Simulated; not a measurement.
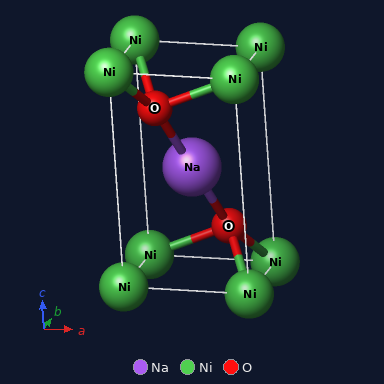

System: NaNiO₂, space group C2/m (No. 12). The picture shows the cell.

Structure:
```xyz
4
Lattice="2.6733 -1.4380 -0.0041 2.6733 1.4380 -0.0041 -1.9718 0.0000 5.1939" Properties=species:S:1:pos:R:3 pbc="T T T"
Na    1.6874    0.0000    2.5928
Ni    0.0000    0.0000    0.0000
O    -0.0568    0.0000    4.1472
O     3.4316    0.0000    1.0385
```

One of the inputs:
```
crystal:
  lattice:
    - [2.6732894815, -1.4379649502, -0.0041009589]
    - [2.6732894815, 1.4379649502, -0.0041009589]
    - [-1.9718065693, 0.0, 5.1938803871]
  atoms:
    - { symbol: Na, position: [0.5, 0.5, 0.5] }
    - { symbol: Ni, position: [0.0, 0.0, 0.0] }
    - { symbol: O, position: [0.284013692, 0.284013692, 0.7989272624] }
    - { symbol: O, position: [0.715986308, 0.715986308, 0.2010727376] }
basis:
  ecutwfc: 420
  ecutrho_ratio: 4
kpoints:
  mp_grid: { grid: [12, 12, 6] }
hamiltonian:
  xc: pbe
  hubbard: { sites: [{ species: Ni, l: d, u_eff: 6.2 }] }
scf:
  occupations: { method: gaussian, width: 0.05 }
output:
  forces: true
  stress: true
  eigenvalues: true
  populations: true
  hubbard: { sites: [{ species: Ni, l: d }] }
```

Run as:
```bash
dft run input.yaml --threads 4 --pin off --max-ram 9216MiB --backend cpu --events-out ev --progress --plain --runs-dir out
```

Calculation: plane-wave density functional theory, PAW datasets, Gaussian smearing 0.05 eV: magnetic starts at the geometry given; energies counted from the first row's state on a like mesh; signs (u up, d down) over the magnetic atoms in order. Level: PBE+U, collinear spin. Hubbard U_eff: Ni 6.2 eV.

- PAW set: soft_2
- wave cutoff: 420 eV
- k mesh of first row: 12×12×6

Key: 1 = ferromagnetic (signs u); 2 = no spin polarisation; 3 = small parallel starting moments (signs u).

What does the calculation give for the energy relative to the first start of each magnetic start?

Among these starts the lowest are no. 1 and no. 3, which are equal within what the calculation resolves; no. 2 is 217 meV/atom higher. In rising order: no. 1 (0), no. 3 (0), no. 2 (217), in meV/atom. The largest moment, in μB, is 1.172 for no. 1, 0.000 for no. 2 and 1.172 for no. 3. The pressure, in GPa, is 5.41 for no. 1, 1.63 for no. 2 and 5.41 for no. 3. The gap on the k mesh, in eV, is 0.024 for no. 1, 0.000 for no. 2 and 0.024 for no. 3.

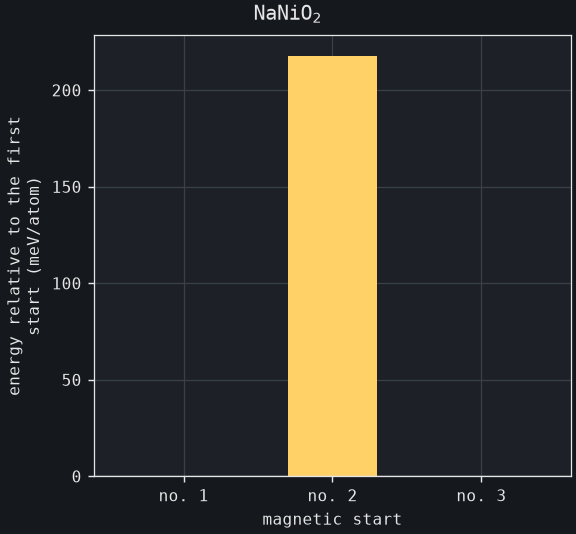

Wall-clock times with 4 atoms in the input, where recorded: PBE+U single point (2 runs), 8.2 to 11 s each; PBE+U fixed-volume relaxation, 56 s. They ran on 4 threads of Intel Xeon Platinum 8259CL (Skylake/Cascade Lake). Each time covers all that its run computed. The hosts were shared with other jobs. The program was a development build.
